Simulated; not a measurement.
**Single-point calculation, with input and output: NaI**

NaI (I4₁/amd, 4 atoms in the cell), computed with DFT PBE, scalar-relativistic, plane waves, PAW, no spin polarisation.

The structure derives from a Materials Project entry. It belongs to a series of runs on one base structure; here: input drawn at random.

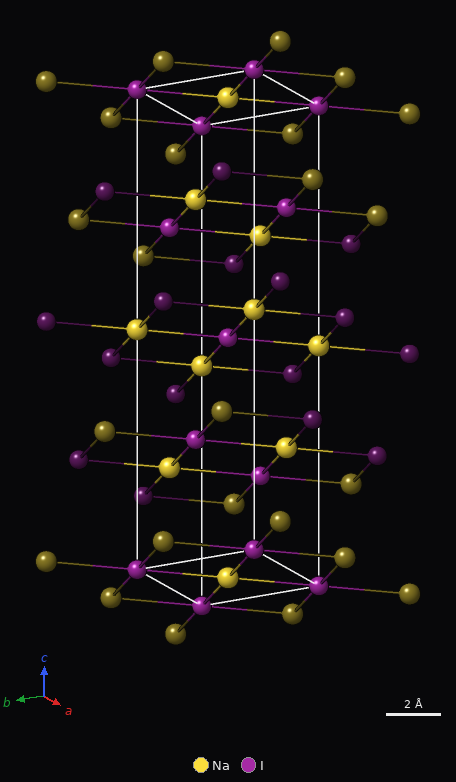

*The structure (ball-and-stick view of the cell 2 times as large as that of the calculation, set on its symmetry axes, seen at an oblique angle; neighbours outside the cell are drawn fainter).*

Near neighbours in the crystal (not all of them lie inside the picture): Na has 4 I at 3.54 Å; I has 4 Na at 3.54 Å.

## Input
```yaml
crystal:
  lattice:
    - [-2.5064997535, 2.5064997535, 9.466545341]
    - [2.5064997535, -2.5064997535, 9.466545341]
    - [2.5064997535, 2.5064997535, -9.466545341]
  atoms:
    - { symbol: Na, position: [0.25, 0.75, 0.5] }
    - { symbol: Na, position: [0.5, 0.5, 0.0] }
    - { symbol: I, position: [0.75, 0.25, 0.5] }
    - { symbol: I, position: [0.0, 0.0, 0.0] }
basis:
  ecutwfc: 420
  xc_grid: 2
kpoints:
  mp_grid: { grid: [2, 2, 2] }
hamiltonian:
  xc: pbe
scf:
  occupations: { method: gaussian, width: 0.1 }
  mixing: { algorithm: msr1, ndim: 12, preconditioner: local_kerker }
  max_iter: 66
output:
  forces: true
  stress: true
  eigenvalues: true
```

Run on 1 thread of an x86-64 CPU, shared host.

Run as:
```bash
dft run input.yaml --threads 1 --pin off --max-ram 1331MiB --backend cpu --events-out ev --progress --plain --runs-dir out
```

## Output
```
basis.fft_grid_basis auto: the FFT boxes are laid along the combinations [[1, 0, 1], [0, 1, 1], [0, 0, 1]] of the cell's own vectors, 5.013, 5.013 and 10.108 Å long. The dense box has 36×36×72 points. Along the cell's own vectors, as sized, it would have 72×72×72, 4.00 times as many. Of the 16 symmetry operations that the crystal satisfies within crystal.symmetry.tolerance (time reversal apart; of a slab, those that keep its plane) the dense box along the cell's own vectors carries 16, and the one as laid loses 12 of those. basis.fft_grid_basis: typed keeps the cell's own vectors: state it where this run's energies or levels are differenced outside the engine with another run's, or held beside a run that keeps those vectors.
Engine: dft, x86_64-unknown-linux-gnu
Pseudopotentials: kind: paw
Pseudopotential: Na, paw, valence charge 9, recommended cutoff 420 eV (normal), Na.paw
Pseudopotential: I, paw, valence charge 17, recommended cutoff 420 eV (normal), I.paw
Functional definition: PBE
  parameter kappa = 0.804
  parameter beta = 0.06672455060314922
  exchange = pbe_x(kappa = kappa, mu = beta*pi^2/3)
  correlation = pbe_c(beta = beta)
Crystal: 4 atoms, lattice volume = 237.896 Å³
Basis set: ecut = 420 eV, 4659 PW (Γ), FFT grids on a1+a3, a2+a3, a3, exchange–correlation on 72×72×144 points (8 copies of the dense FFT grid, shifted against one another)
Bands: 32, of which v1, the nominal top of the filled ones, is band 26 counted from 1 (25 counted from 0)
Symmetry: 16 space group operations
Space group: I41/amd (ITA 141), of the structure as read, at distance tolerance 6.2e-5 Å
k-points: 4 of 8
Non-local potential: Na, projectors of the file, l = 0: 3, l = 1: 2, l = 2: 1
Non-local potential: I, projectors of the file, l = 0: 2, l = 1: 2, l = 2: 2, l = 3: 2
PAW form: soft (Blöchl's): semilocal exchange-correlation on the pseudo side does not see the compensation charge
PAW one-centre angular grid: Na, 110 points (default); XC on 64 Gauss nodes
PAW one-centre angular grid: I, 590 points (default); XC on 64 Gauss nodes
Initial density: superposition of atomic densities (neutral atoms: chi_scale 0, normalization atom), corrected by the library's trained network
Initial wavefunctions: pseudopotential atomic-orbital guess
Functional: x = pbe(κ = 0.804, μ = 0.2195149727645171), c = pbe(β = 0.06672455060314922)
SCF iter   1: F=—  HF=-18002.496496 eV  |F-HF|=—  |Δ(HF+E_count)|=         —  Δρ=1.35e-3  dr2=1.32e-2  ethr=1.77e-3  ⟨swp⟩=7.2  Hψ=550  notcnv=0
SCF iter   2: F=—  HF=-18002.491194 eV  |F-HF|=—  |Δ(HF+E_count)|=   5.30e-3  Δρ=6.84e-4  dr2=3.39e-3  ethr=2.54e-5  ⟨swp⟩=2.0  Hψ=219  notcnv=0
SCF iter   3: F=—  HF=-18002.491308 eV  |F-HF|=—  |Δ(HF+E_count)|=   1.14e-4  Δρ=2.28e-4  dr2=3.27e-4  ethr=6.52e-6  ⟨swp⟩=2.0  Hψ=160  notcnv=0
automatic band count: iteration 3 solves 31 bands in place of 32: the levels show a gap, and the empty bands left out lie too high to hold charge; the band table lists the bands solved (type scf.n_extra_bands for more)
SCF iter   4: F=—  HF=-18002.491292 eV  |F-HF|=—  |Δ(HF+E_count)|=   1.56e-5  Δρ=9.31e-5  dr2=2.32e-5  ethr=6.29e-7  ⟨swp⟩=2.0  Hψ=154  notcnv=0
SCF iter   5: F=—  HF=-18002.491300 eV  |F-HF|=—  |Δ(HF+E_count)|=   7.89e-6  Δρ=2.78e-5  dr2=1.80e-6  ethr=4.46e-8  ⟨swp⟩=2.8  Hψ=215  notcnv=0  defer=1
SCF iter   6: F=—  HF=-18002.491300 eV  |F-HF|=—  |Δ(HF+E_count)|=   4.90e-7  Δρ=6.24e-6  dr2=1.47e-7  ethr=3.46e-9  ⟨swp⟩=2.2  Hψ=220  notcnv=0  defer=1
SCF iter   7: F=-18002.491300 eV  HF=-18002.491300 eV  |F-HF|=9.75e-9  |Δ(HF+E_count)|=   4.70e-9  Δρ=2.65e-6  dr2=1.84e-8  ethr=1.92e-10  ⟨swp⟩=8.2  Hψ=528  notcnv=0
SCF 1 converged in 7 iterations: F = -18002.491300 eV  dr2 = 1.84e-8
  greatest PAW one-centre occupation: 0.999 electrons in one spin orbital (limit 2), on the Na atom at site 1 (counted from 0), in its partial waves of l = 0
```

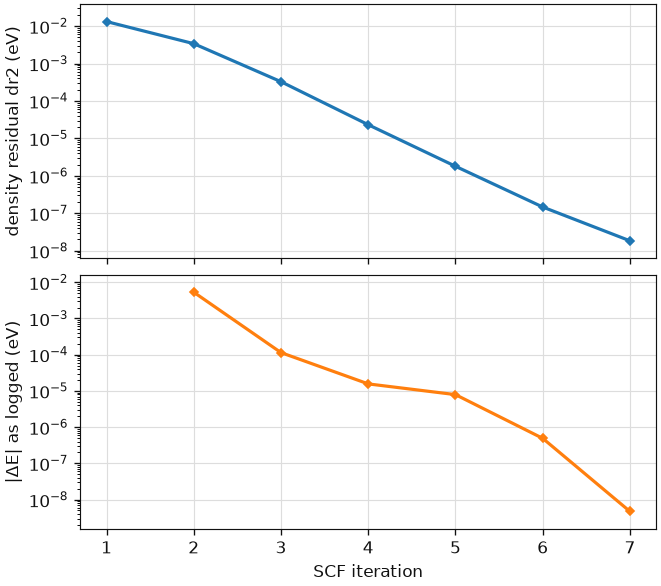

*Convergence of the self-consistent field: density residual dr2 and size of the energy change against the SCF iteration.*

The residual falls at every step.

```
SCF converged after 7 iterations
Free energy (F): -18002.491300 eV
Harris-Foulkes:  -18002.491300 eV  (|F-HF|=9.75e-9)
Internal energy: -18002.491300 eV  (E = F + TS)
E sigma→0 (E₀):  -18002.491300 eV
Fermi energy:    0.871190 eV
--- Per-component energies (eV) ---
  E_band       = -1415.631913
  E_kinetic    = 615.805665
  E_local      = -8244.219874  (includes V_loc(G=0)·N_el)
  E_nonlocal   = 49.254331
  E_hartree    = 3717.448760
  E_xc         = -332.214144
  E_vxc        = -354.804496  (∫ρ·V_xc dr)
  E_paw        = -10160.819804  (= ΣΔE_a)
  E_vpaw       = -916.577862  (= ΣTr[D̂ρ^β])
  E_aug_tail   = -0.000081  (compensation charges beyond the density's cutoff)
  E_ewald      = -3647.746151
  E_smearing   = -0.000000  (= −TS)
  E_closure    = 0.000000  (closes the sum)
  Σ components = -18002.491300   (vs F -18002.491300, Δ=0.00e0)
--- Forces (eV/Å), atoms counted from 1 ---
  atom   1  Na    -0.00000000     0.00000000     0.00000000
  atom   2  Na     0.00000000    -0.00000000     0.00000000
  atom   3  I      0.00000000     0.00000000     0.00000000
  atom   4  I      0.00000000    -0.00000000     0.00000000
  max |Σ_I F_I| component: 2.10e-19 eV/Å
--- Stress (GPa, compression-positive) ---
       -2.268914       0.000000       0.000000
        0.000000      -2.268914      -0.000000
        0.000000      -0.000000      -0.137748
  P = ⅓ Tr σ = -1.5585 GPa (-15.585 kbar)
--- Band table (eV) ---
  k-point 0: bands = ["-52.2697", "-52.2697", "-43.1625", "-43.1625", "-43.1616", "-43.1616", "-43.1285", "-43.1285", "-43.1285", "-43.1285", "-43.1182", "-43.1182", "-24.2079", "-24.2077", "-24.1563", "-24.1563", "-24.1563", "-24.1563", "-10.7628", "-10.7255", "-1.0942", "-0.6913", "-0.6913", "-0.6800", "-0.6800", "-0.3965", "2.1389", "3.2613", "5.0473", "5.9434", "6.1391"]
  k-point 1: bands = ["-52.2697", "-52.2697", "-43.1625", "-43.1625", "-43.1615", "-43.1615", "-43.1285", "-43.1285", "-43.1285", "-43.1285", "-43.1182", "-43.1182", "-24.2077", "-24.2077", "-24.1568", "-24.1568", "-24.1568", "-24.1568", "-10.6544", "-10.6544", "-1.3376", "-1.3376", "-1.3236", "-1.3236", "-0.4932", "-0.4932", "3.3718", "3.3718", "5.6582", "5.6582", "6.2101"]
  k-point 2: bands = ["-52.2697", "-52.2697", "-43.1625", "-43.1625", "-43.1615", "-43.1615", "-43.1285", "-43.1285", "-43.1285", "-43.1285", "-43.1182", "-43.1182", "-24.2078", "-24.2077", "-24.1569", "-24.1569", "-24.1563", "-24.1562", "-10.7030", "-10.6858", "-1.6329", "-1.5348", "-0.7590", "-0.6220", "-0.5745", "-0.4706", "4.2110", "4.3171", "4.6147", "5.3782", "5.4924"]
  k-point 3: bands = ["-52.2697", "-52.2697", "-43.1625", "-43.1625", "-43.1616", "-43.1616", "-43.1285", "-43.1285", "-43.1285", "-43.1285", "-43.1182", "-43.1182", "-24.2078", "-24.2078", "-24.1564", "-24.1564", "-24.1563", "-24.1563", "-10.7443", "-10.7443", "-0.7891", "-0.7891", "-0.7331", "-0.7331", "-0.6366", "-0.6366", "2.7039", "2.7039", "5.6790", "5.6790", "5.9960"]
```

## Key numbers

```csv
quantity,value
outcome,converged
space group (tolerance 0.01 Å),I4₁/amd (141)
electrons treated,52
free energy,−18002.4913 eV
Fermi energy,0.871 eV
gap on the k-point mesh,2.54 eV
pressure,−1.56 GPa
largest force (length of the vector),under 0.001 eV/Å
wall time,4.5 s
peak memory,0.4 GiB
```

## Notes

The k-point mesh is coarse (a preliminary or cheap run), so energies and forces are approximate.
